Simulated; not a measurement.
Single-point calculation of Ti20Si (part 2 of 2)

Continued. System: Ti20Si (slab, 21 atoms in the cell). Method: DFT PBE+D3(BJ), scalar-relativistic, plane waves, PAW, PAW set soft_1, no spin polarisation; cutoff 420 eV, 6×6×1 k-mesh, Gaussian smearing of 0.1 eV. The structure derives from an entry of the Crystallography Open Database.

**Output, continued**
```
  k-point 0: bands = ["-52.8882", "-52.8373", "-52.7990", "-52.7877", "-52.7552", "-52.7411", "-52.7411", "-52.7408", "-52.6726", "-52.6134", "-52.5702", "-52.5557", "-52.5545", "-52.5536", "-52.5350", "-52.5347", "-52.5338", "-52.5210", "-52.5207", "-52.5196", "-29.4280", "-29.4148", "-29.4072", "-29.4021", "-29.3508", "-29.3492", "-29.3474", "-29.3357", "-29.3321", "-29.3204", "-29.3054", "-29.2598", "-29.2596", "-29.2594", "-29.1523", "-29.1513", "-29.1467", "-29.0831", "-29.0601", "-29.0600", "-29.0519", "-28.9904", "-28.9903", "-28.9760", "-28.9564", "-28.9444", "-28.9411", "-28.9018", "-28.9016", "-28.9009", "-28.8491", "-28.8476", "-28.8438", "-28.8061", "-28.8026", "-28.8005", "-28.7669", "-28.7667", "-28.7546", "-28.7538", "-28.7537", "-28.7444", "-28.7442", "-28.7420", "-28.7313", "-28.7307", "-28.7297", "-28.6896", "-28.6891", "-28.6886", "-28.6356", "-28.6351", "-28.6344", "-28.6243", "-28.6092", "-28.6090", "-28.5742", "-28.5738", "-28.5394", "-28.5391", "-2.5943", "-1.9898", "-1.2753", "-0.2745", "0.6212", "1.1136", "1.3137", "1.3173", "1.3186", "1.3936", "1.3968", "1.3973", "1.6580", "1.6634", "1.6664", "1.7220", "1.7267", "1.7280", "1.8422", "1.8455", "1.8460", "2.4027", "2.4035", "2.4048", "2.8101", "2.8117", "2.8139", "3.0106", "3.0181", "3.0186", "3.1569", "3.1618", "3.1624", "3.2696", "3.8540", "4.0517", "4.0610", "4.1555", "4.1863", "4.3074", "4.3282", "4.4073", "4.4435", "4.6127", "4.6258", "4.6283", "4.6481", "4.6609", "4.6634", "4.6740", "4.6906", "4.7061", "4.7064", "4.7775", "4.7775", "4.9120", "4.9124", "4.9383", "5.0586", "5.0618", "5.0624", "5.0667", "5.0811", "5.0872", "5.1357", "5.1426", "5.1461"]
  k-point 1: bands = ["-52.8817", "-52.8309", "-52.7990", "-52.7929", "-52.7566", "-52.7475", "-52.7411", "-52.7409", "-52.6656", "-52.6081", "-52.5662", "-52.5646", "-52.5546", "-52.5546", "-52.5398", "-52.5350", "-52.5340", "-52.5221", "-52.5206", "-52.5198", "-29.4146", "-29.3946", "-29.3818", "-29.3773", "-29.3348", "-29.3295", "-29.3231", "-29.3195", "-29.3098", "-29.3085", "-29.2902", "-29.2446", "-29.2442", "-29.2382", "-29.1367", "-29.1350", "-29.1204", "-29.0833", "-29.0699", "-29.0575", "-29.0517", "-28.9920", "-28.9841", "-28.9740", "-28.9733", "-28.9627", "-28.9371", "-28.9260", "-28.9260", "-28.8925", "-28.8622", "-28.8482", "-28.8428", "-28.8386", "-28.8163", "-28.8120", "-28.7852", "-28.7848", "-28.7796", "-28.7759", "-28.7446", "-28.7422", "-28.7420", "-28.7379", "-28.7299", "-28.7278", "-28.7137", "-28.6937", "-28.6935", "-28.6812", "-28.6541", "-28.6533", "-28.6430", "-28.6349", "-28.6282", "-28.6194", "-28.5966", "-28.5816", "-28.5717", "-28.5450", "-2.5719", "-1.7928", "-1.0858", "-0.0927", "0.8005", "1.1672", "1.2848", "1.2961", "1.4024", "1.4063", "1.4898", "1.4918", "1.5685", "1.7458", "1.7530", "1.7794", "1.8309", "1.8339", "2.0080", "2.0175", "2.0190", "2.4781", "2.4866", "2.4890", "2.8131", "2.8597", "2.8607", "3.0179", "3.0557", "3.0598", "3.1980", "3.2015", "3.2228", "3.2767", "3.7892", "3.9140", "4.0164", "4.0190", "4.1483", "4.1964", "4.2128", "4.2226", "4.2782", "4.4357", "4.4410", "4.5010", "4.5352", "4.5776", "4.6081", "4.6247", "4.7002", "4.7179", "4.7471", "4.7557", "4.8106", "4.8169", "4.8813", "4.9068", "4.9127", "4.9158", "4.9164", "4.9600", "5.0199", "5.0210", "5.0986", "5.1559", "5.1787"]
  k-point 2: bands = ["-52.8649", "-52.8134", "-52.8082", "-52.7991", "-52.7653", "-52.7586", "-52.7412", "-52.7409", "-52.6460", "-52.5938", "-52.5885", "-52.5561", "-52.5548", "-52.5547", "-52.5536", "-52.5350", "-52.5341", "-52.5288", "-52.5204", "-52.5198", "-29.3822", "-29.3489", "-29.3365", "-29.3269", "-29.2989", "-29.2829", "-29.2790", "-29.2743", "-29.2712", "-29.2524", "-29.2360", "-29.2095", "-29.2093", "-29.1910", "-29.1126", "-29.1104", "-29.0910", "-29.0784", "-29.0701", "-29.0596", "-29.0355", "-29.0234", "-29.0133", "-28.9815", "-28.9800", "-28.9677", "-28.9510", "-28.9465", "-28.9286", "-28.9127", "-28.9120", "-28.8681", "-28.8499", "-28.8484", "-28.8379", "-28.8377", "-28.8314", "-28.8305", "-28.8157", "-28.8007", "-28.7658", "-28.7631", "-28.7345", "-28.7323", "-28.7274", "-28.7236", "-28.7192", "-28.7010", "-28.6986", "-28.6983", "-28.6872", "-28.6866", "-28.6789", "-28.6602", "-28.6471", "-28.6462", "-28.6211", "-28.6099", "-28.6027", "-28.5617", "-2.5294", "-1.2278", "-0.5523", "0.4038", "0.5196", "0.9066", "1.2807", "1.4451", "1.6182", "1.6212", "1.7300", "1.7329", "1.7334", "1.9377", "1.9561", "1.9618", "2.1068", "2.1097", "2.2311", "2.3941", "2.3952", "2.6718", "2.7213", "2.7247", "2.8738", "2.9041", "2.9182", "3.0853", "3.1243", "3.1263", "3.2004", "3.3388", "3.3395", "3.3690", "3.4597", "3.6447", "3.6780", "3.7522", "3.8551", "3.8617", "3.9534", "3.9989", "4.0336", "4.0474", "4.1917", "4.2117", "4.2443", "4.2845", "4.3302", "4.3876", "4.4611", "4.4945", "4.5209", "4.5323", "4.5892", "4.6715", "4.7070", "4.7340", "4.7641", "4.7658", "4.7939", "4.8193", "4.8488", "4.8704", "4.9100", "4.9953", "5.0034"]
  k-point 12: bands = ["-52.8485", "-52.8272", "-52.7982", "-52.7947", "-52.7741", "-52.7605", "-52.7564", "-52.7322", "-52.6285", "-52.5997", "-52.5813", "-52.5770", "-52.5615", "-52.5472", "-52.5460", "-52.5391", "-52.5329", "-52.5273", "-52.5248", "-52.5204", "-29.3574", "-29.3331", "-29.3137", "-29.3059", "-29.2676", "-29.2552", "-29.2457", "-29.2406", "-29.2285", "-29.2279", "-29.1985", "-29.1883", "-29.1785", "-29.1517", "-29.1438", "-29.1109", "-29.1020", "-29.0833", "-29.0651", "-29.0603", "-29.0480", "-29.0378", "-29.0069", "-28.9876", "-28.9843", "-28.9787", "-28.9733", "-28.9385", "-28.9218", "-28.9001", "-28.8926", "-28.8874", "-28.8850", "-28.8814", "-28.8607", "-28.8586", "-28.8372", "-28.8326", "-28.8162", "-28.8035", "-28.7977", "-28.7868", "-28.7821", "-28.7519", "-28.7392", "-28.7291", "-28.7184", "-28.7042", "-28.7005", "-28.6995", "-28.6912", "-28.6745", "-28.6739", "-28.6712", "-28.6532", "-28.6507", "-28.6404", "-28.6227", "-28.6164", "-28.5882", "-2.5092", "-0.7017", "-0.0686", "0.1980", "0.6957", "0.8326", "0.9783", "1.3242", "1.3927", "1.6842", "1.7962", "2.0571", "2.1000", "2.1036", "2.1825", "2.2241", "2.3077", "2.3975", "2.4239", "2.5869", "2.6379", "2.8117", "2.8437", "2.8714", "2.8832", "2.9199", "2.9794", "3.0576", "3.1335", "3.1732", "3.1955", "3.2084", "3.2934", "3.4148", "3.4459", "3.4570", "3.4774", "3.5678", "3.6225", "3.6244", "3.6786", "3.7157", "3.7972", "3.9220", "3.9713", "4.0213", "4.1376", "4.1572", "4.2016", "4.2482", "4.2553", "4.3129", "4.3420", "4.3695", "4.4322", "4.4554", "4.4815", "4.5244", "4.5773", "4.6450", "4.7495", "4.8058", "4.8395", "4.8728", "4.9666", "5.0100", "5.0733"]
```

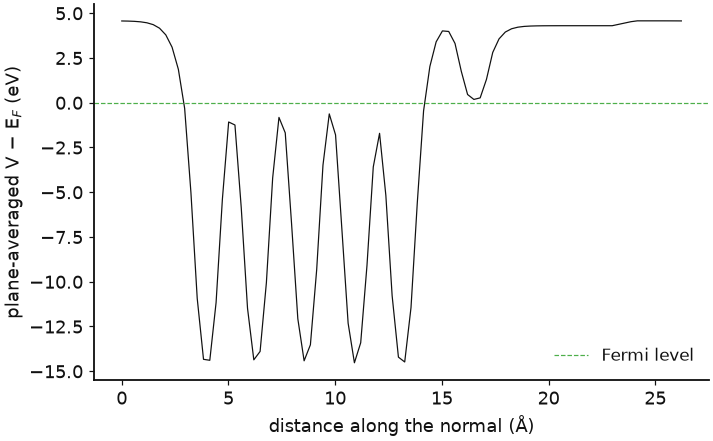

Fig. 1: Plane average of the electrostatic potential energy of an electron across the cell, from the Fermi level. The vacuum level lies 4.30 eV above the Fermi level on the upper side and 4.57 eV on the lower.

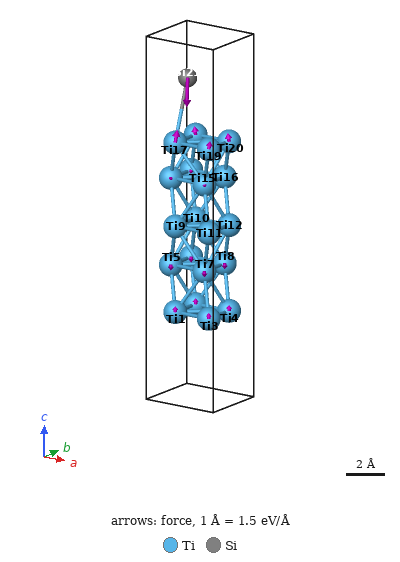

Fig. 2: Forces on the atoms as pink arrows (ball-and-stick view of the cell of the calculation, with the vacuum cut short, seen slightly off an axis; atoms are numbered from 1 in the order of the input); the smallest are left out. The largest act on Si21 (2.38 eV/Å); Ti17 (1.06 eV/Å). The geometry is not a stationary point of this energy.

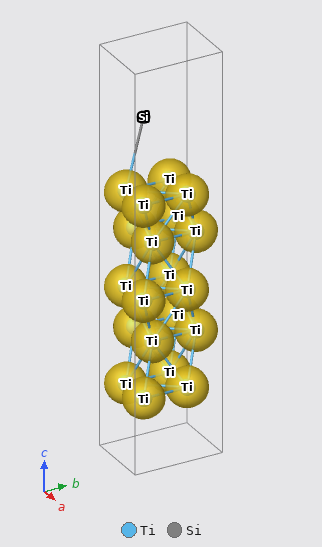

Fig. 3: Isosurface of the valence electron density at 0.4 e/Å³ (yellow), seen slightly off an axis. Sticks mark near contacts. At this value the density breaks into separate islands; it holds about 75 % of the electrons treated as valence (semicore included). It is pinched off along the Ti–Ti (2.73 Å), Ti–Si (3.50 Å), Ti–Ti (2.83 Å) and Ti–Ti (2.88 Å) contacts. On the grid the lowest density along these lines, outside the cores, is 0.24 e/Å³ (Ti–Ti, 2.73 Å), 0.09 e/Å³ (Ti–Si, 3.50 Å), 0.21 e/Å³ (Ti–Ti, 2.83 Å) and 0.19 e/Å³ (Ti–Ti, 2.88 Å). The plotted fields are those of the smooth pseudo-waves, so they aren't physical inside the PAW spheres.

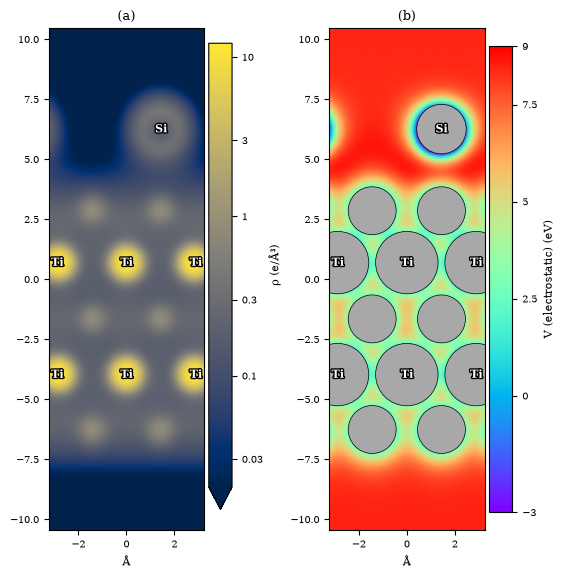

Fig. 4: (a) valence charge density (pseudo); (b) electrostatic potential energy of an electron on the (010) plane of the calculation cell, a cut from vacuum to vacuum. Grey discs, where drawn, cover atomic cores. The section cuts through Ti and Si sites. Ti–Ti (2.89 Å): ρ at the midpoint is about 0.2 e/Å³. The density dies away to nearly zero in the vacuum.

The run was set up as follows.

**Input**
```yaml
crystal:
  lattice:
    - [5.7723543929, 0.0, 0.0]
    - [-2.8861771965, 4.9990055439, 0.0]
    - [0.0, 0.0, 26.5136808743]
  atoms:
    - { symbol: Ti, position: [0.3333333333, 0.1666666667, 0.1508655105] }
    - { symbol: Ti, position: [0.3333333333, 0.6666666667, 0.1508655105] }
    - { symbol: Ti, position: [0.8333333333, 0.1666666667, 0.1508655105] }
    - { symbol: Ti, position: [0.8333333333, 0.6666666667, 0.1508655105] }
    - { symbol: Ti, position: [0.1666666667, 0.3333333333, 0.2371222875] }
    - { symbol: Ti, position: [0.1666666667, 0.8333333333, 0.2371222875] }
    - { symbol: Ti, position: [0.6666666667, 0.3333333333, 0.2371222875] }
    - { symbol: Ti, position: [0.6666666667, 0.8333333333, 0.2371222875] }
    - { symbol: Ti, position: [0.3333333333, 0.1666666667, 0.3246428107] }
    - { symbol: Ti, position: [0.3333333333, 0.6666666667, 0.3246428107] }
    - { symbol: Ti, position: [0.8333333333, 0.1666666667, 0.3246428107] }
    - { symbol: Ti, position: [0.8333333333, 0.6666666667, 0.3246428107] }
    - { symbol: Ti, position: [0.1666666667, 0.3333333333, 0.4130984707] }
    - { symbol: Ti, position: [0.1666666667, 0.8333333333, 0.4130984707] }
    - { symbol: Ti, position: [0.6666666667, 0.3333333333, 0.4130984707] }
    - { symbol: Ti, position: [0.6666666667, 0.8333333333, 0.4130984707] }
    - { symbol: Ti, position: [0.3333333333, 0.1666666667, 0.4946005399] }
    - { symbol: Ti, position: [0.3333333333, 0.6666666667, 0.4946005399] }
    - { symbol: Ti, position: [0.8333333333, 0.1666666667, 0.4946005399] }
    - { symbol: Ti, position: [0.8333333333, 0.6666666667, 0.4946005399] }
    - { symbol: Si, position: [0.4166666667, 0.3333333333, 0.6228362238] }
basis:
  ecutwfc: 420
kpoints:
  mp_grid: { grid: [6, 6, 1] }
hamiltonian:
  xc: pbe
  pseudopotentials: { kind: paw, paw: { folder: soft_1 } }
  dispersion: d3bj
scf:
  occupations: { method: gaussian, width: 0.1 }
output:
  forces: true
  eigenvalues: true
  write_density: true
  write_potential: true
  elf: true
  volumetric_format: npy
efield:
  axis: 3
  dipole_correction: true
  ramp_width: 0.04
```

Launch command:
```bash
dft run input.yaml --threads 4 --pin off --max-ram 12288MiB --backend cpu --events-out ev --progress --plain --runs-dir out
```

**Results in brief**

- outcome: converged
- electrons treated: 244
- free energy: −50629.2634 eV
- work function, top face: 4.30 eV
- work function, bottom face: 4.57 eV
- Fermi energy: 3.995 eV
- gap on the k-point mesh: none (metallic)
- work function (upper face): 4.30 eV
- largest force (length of the vector): 2.380 eV/Å
- hardware: 4 threads of Arm Neoverse V2, 24 GiB of memory available, shared host
- wall time: 2.5 min (CPU time 9.6 min)
- peak memory: 2.7 GiB

Notes on the run: the exchange-correlation potential is rough where the density is thin.
